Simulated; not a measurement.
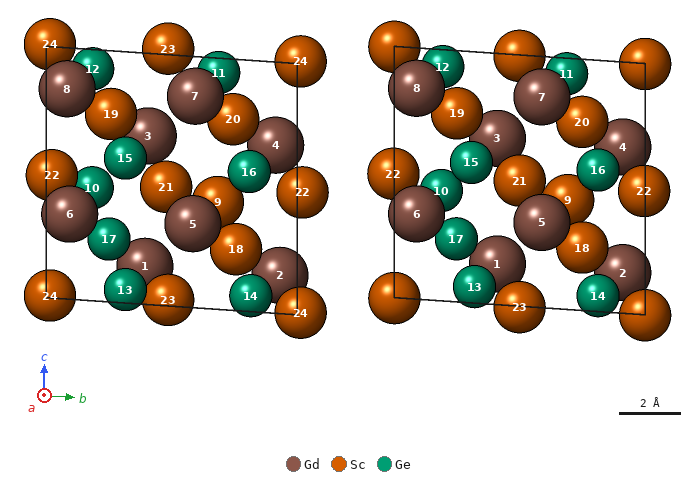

Two geometries of a defect cell of composition GdScGe, drawn at one scale. One is the start of a relaxation, the other its converged end. A spheres-only model of the cell of the calculation (origin shifted), seen along the a axis.

Method: DFT PBE, scalar-relativistic, plane waves, PAW. Set-up: plane-wave cutoff 420 eV; k-point mesh 3 × 3 × 3; occupations gaussian; smearing width 0.05 eV; collinear spin; atoms relaxed in a fixed cell; force threshold 0.03 eV/Å; at most 40 steps.

Q: Which one is relaxed?

A: The left one is the relaxed one. Atoms near the defect were shaken at random by about 0.03 Å in each direction, so part of the fall in energy undoes that. Sc21 moves most: 0.30 Å roughly along [0 −1 −1]. Largest moves by element: Sc 0.30 Å, Ge 0.29 Å, Gd 0.19 Å. The lattice vectors keep their values. Near-neighbour distances that change, for instance: Sc20–Sc21 3.018 → 3.348 Å, Sc9–Sc22 2.801 → 3.084 Å, Gd6–Ge17 3.533 → 3.258 Å, Sc20–Sc22 3.040 → 3.309 Å. The energy falls by 0.886 eV per cell of the calculation in 5 geometry steps. The largest force component goes from 1.2 to 0.014 eV/Å.

Limits of the set-up: the periodic images lie only 8.4 Å apart, so the values are limited by the cell's size.

Time and hardware: the PBE relaxation behind this (24 atoms in its input) needed 24 min of wall time on 8 threads of Arm Neoverse V1, with a peak memory of 6.8 GiB. Command: `dft run input.yaml --threads 8 --pin off --max-ram 14336MiB --backend cpu --events-out ev --progress --plain --runs-dir out`. The host was shared, so the time is rough. The program was a development build.
